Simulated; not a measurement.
Start from this file.

```
CELL_PARAMETERS angstrom
8.73875 0.00000 0.00000
0.00000 5.70515 0.00000
-2.10482 0.00000 4.63484
ATOMIC_POSITIONS crystal
Al 0.16521 0.09093 0.07990
Al 0.83479 0.90907 0.92010
Al 0.16521 0.90907 0.57990
Al 0.83479 0.09093 0.42010
O 0.28617 0.10911 0.84978
O 0.50000 0.45854 0.75000
O 0.71383 0.10911 0.65022
O 0.71383 0.89089 0.15022
O 0.50000 0.54146 0.25000
O 0.28617 0.89089 0.34978
Al 0.66521 0.59093 0.07990
Al 0.33479 0.40907 0.92010
Al 0.66521 0.40907 0.57990
Al 0.33479 0.59093 0.42010
O 0.78617 0.60911 0.84978
O 0.00000 0.95854 0.75000
O 0.21383 0.60911 0.65022
O 0.21383 0.39089 0.15022
O 0.00000 0.04146 0.25000
O 0.78617 0.39089 0.34978
```

Before looking at a picture, describe the arrangement of atoms.

The material is Al$_{2}$O$_{3}$. Its lattice is base-centred monoclinic, its space group C2/c (No. 15). With Z = 4, the cell contains 8 Al, 12 O. The neighbours of Al are five O in a distorted trigonal bipyramidal arrangement at 1.76 to 1.99 Å. O takes two kinds of site: 8f with three Al at 1.76 to 1.88 Å; 4e with four Al at 1.86 to 1.99 Å. The bonds build a three-dimensional framework.

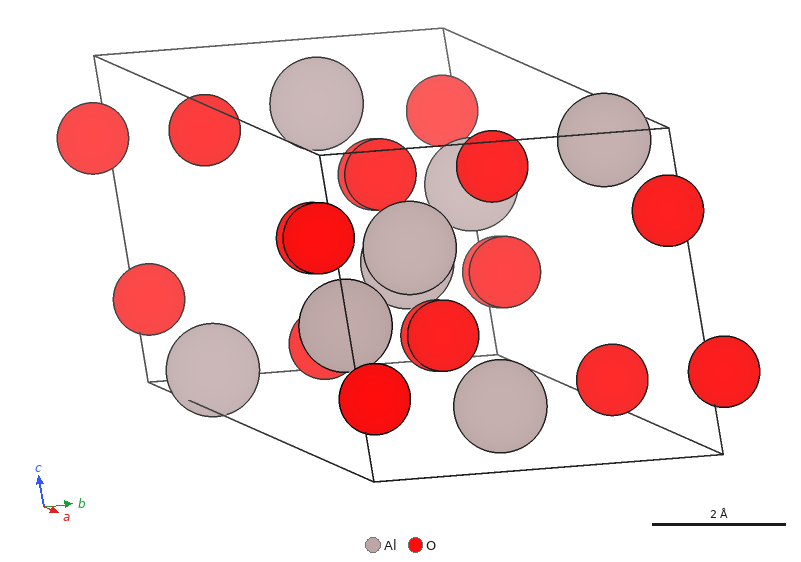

The image is a spheres-only drawing of a crystal, viewed slightly off an axis. Thin lines show the conventional unit cell, with boundary atoms drawn in all their periodic places. Colours: aluminium light grey, oxygen red.

The model was built from a structure listed in the Materials Project. The structure drawn was relaxed with the program, DFT, r2SCAN, plane waves, PAW.

The r2SCAN relaxation behind this (10 atoms in its input) needed 41 s on 4 threads of Arm Neoverse V2, with a peak memory of 0.83 GiB. Launch command: `dft run input.yaml --threads 4 --pin off --max-ram 6451MiB --backend cpu --events-out ev --progress --plain --runs-dir out`. The host was shared, and the program was a development build.
